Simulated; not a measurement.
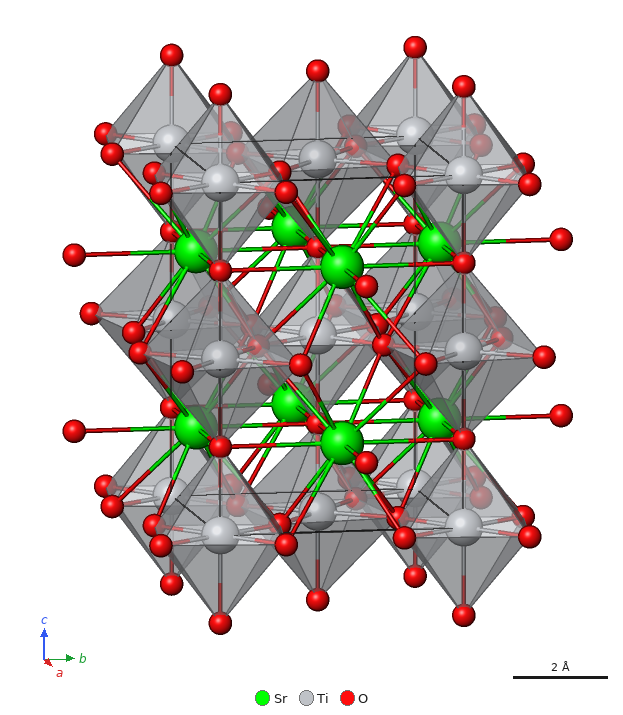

The structure above is drawn in polyhedral style and viewed slightly off an axis. Lines trace the edges of the conventional unit cell. Some neighbours outside the box are added.

The lattice constants are a = 5.30 Å, b = 5.30 Å, c = 7.62 Å, α = 90.00°, β = 90.00°, γ = 90.00°.

Sticks join O–Sr up to 3.14 Å, O–Ti up to 2.39 Å (cut-off distances).

The composition is SrTiO3.

### What are the crystal system and the lattice centring?

Body-centred tetragonal.

### Give the coordination environment of Ti.

Each Ti has six O in an octahedral arrangement at about 1.9 Å.

### Is the bonded network molecular, chain-like, layered or three-dimensional?

The bonds build a three-dimensional framework.

The initial geometry was a structure based on an entry of the Crystallography Open Database. It was relaxed at fixed volume with the program, DFT PBE, scalar-relativistic, plane waves, PAW.

At this level of theory the run's own cell isn't at rest (compressed, at 28 GPa), so its distances can differ from those at equilibrium, the more so the softer the solid.

Run time: the PBE fixed-volume relaxation behind this (10 atoms in its input) took 44 s of wall time on 2 threads of Arm Neoverse V2, with a peak memory of 0.56 GiB. The host was shared, so the time is rough. The program was a development build.
